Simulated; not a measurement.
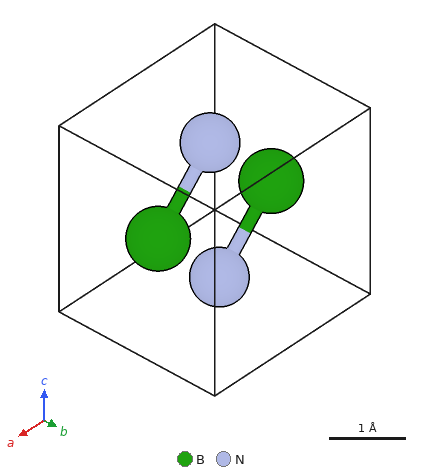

An orthographic ball-and-stick view of the structure, along [111]. Atoms at the boundary of the conventional unit cell (the box) are drawn once for each face, edge or corner they touch.

Cell constants: a = 2.50 Å, b = 6.66 Å, c = 2.50 Å, α = 90.00°, β = 120.00°, γ = 90.00°.

Pairs joined by sticks: B–N up to 1.80 Å (cut-off distances).

Question: What is the chemical formula?

Answer: BN. The cell holds 2 B, 2 N, counting shared atoms by their share.

Question: Is the bonded network molecular, chain-like, layered or three-dimensional?

Answer: The contacts within bonding distance build BN layers parallel to (010).

The cell started as a structure as deposited in the Crystallography Open Database. The cell was then strained or its atoms displaced on purpose. The program was used for an electronic-structure calculation on it.

Run time: the PBE single point behind this (4 atoms in its input) took 2.1 s of wall time on 2 threads of Intel Xeon Platinum 8488C (Sapphire Rapids), with a peak memory of 0.42 GiB. The host was shared with other jobs. The program was a development build.
